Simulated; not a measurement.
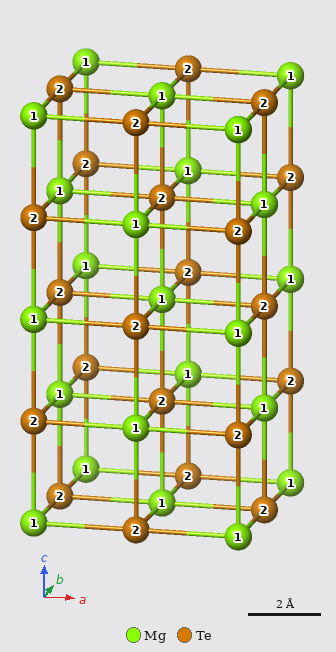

The starting point is a symmetric starting cell of MgTe. A ball-and-stick model of the conventional cell (4 times the calculation's cell), repeated 1 × 1 × 2 with one cell outlined, seen slightly off an axis. Lengths and directions refer to the drawn axes.

Computed with an electronic-structure code, DFT PBEsol, scalar-relativistic, plane waves, PAW. Set-up: plane-wave cutoff 420 eV; k-point mesh 10 × 10 × 10; occupations gaussian; smearing width 0.05 eV; no spin polarisation.

The variant: All lengths are scaled by +4.5 % (volume +14.2 %), the atoms keeping their fractional coordinates. No relaxation follows. The starting cell wasn't computed here and needn't be at equilibrium, so the pressure needn't be due to the change alone.

The input:
```yaml
crystal:
  lattice:
    - [0.0, 3.1065691402, 3.1065691402]
    - [3.1065691402, 0.0, 3.1065691402]
    - [3.1065691402, 3.1065691402, 0.0]
  atoms:
    - { symbol: Mg, position: [0.0, 0.0, 0.0] }
    - { symbol: Te, position: [0.5, 0.5, 0.5] }
basis:
  ecutwfc: 420
kpoints:
  mp_grid: { grid: [10, 10, 10] }
hamiltonian:
  xc: pbesol
scf:
  occupations: { method: gaussian, width: 0.05 }
output:
  forces: true
  stress: true
  eigenvalues: true
```

Command:
```bash
dft run input.yaml --threads 1 --pin off --max-ram 1331MiB --backend cpu --events-out ev --progress --plain --runs-dir out
```

What is the effect?

Answer. Among the bonded contacts that change: Mg–Te 2.972 → 3.107 Å. The space group stays Fm-3m (No. 225). The pressure is −5.5 GPa (not all of it need come from the change, since the unchanged cell can be under pressure at this level too). All forces vanish by symmetry.

The changed structure in the same view:

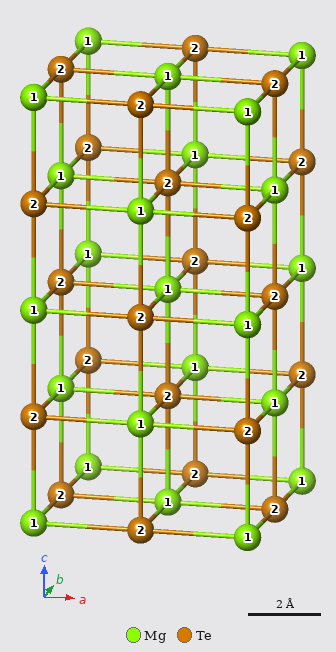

Time and hardware: the PBEsol single point behind this (2 atoms in its input) took 2.1 s on one thread (processor not recorded). The program was a development build.
